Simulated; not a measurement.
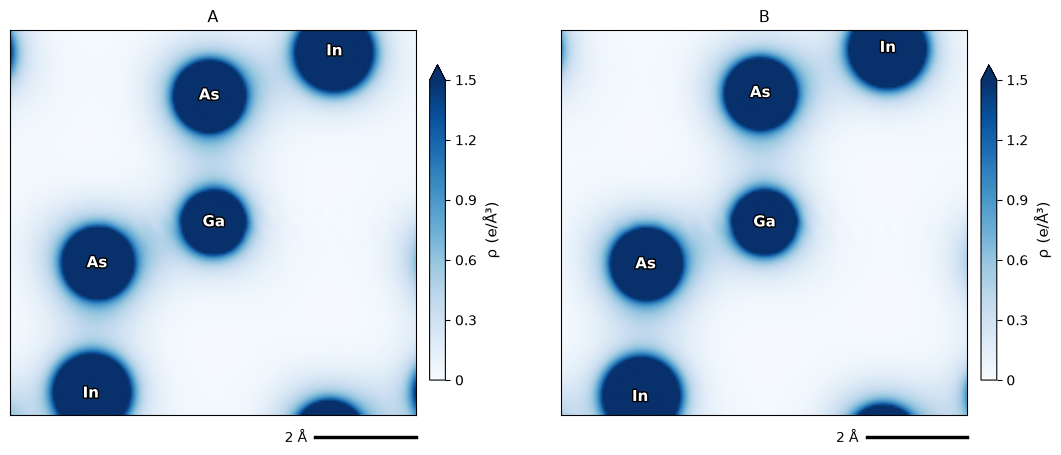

InGaAs₂. The valence charge density (pseudo) of two cells that differ in size, on the (101̄) plane of each (indices in the axes of the calculation cell), at one length scale and on one colour scale; one has 25.4 and the other 26.9 Å³ an atom.

All numbers below come from DFT PBEsol, scalar-relativistic, plane waves, PAW.

In a PAW calculation such maps are meaningful between the atoms, not at the nuclei.

Which panel shows the smaller cell, and what does the compression change?

Panel A is the smaller cell, by 6 % in volume. From the larger cell to the smaller, Ga–As goes from 2.49 to 2.45 Å, and the density at its midpoint from 0.46 to 0.49 e/Å³; In–As goes from 2.63 to 2.59 Å, and the density at its midpoint from 0.41 to 0.44 e/Å³; the pressure goes from −3.1 to 0.0 GPa.

Of two timed runs behind this (inputs of 4 atoms), the shorter took 1.8 min of wall time and the longer 2.7 min, on one thread of AMD EPYC 9R45 (Zen 5) or Intel Xeon 6975P-C (Granite Rapids). The hosts were shared, so the times are rough. The program was a development build.
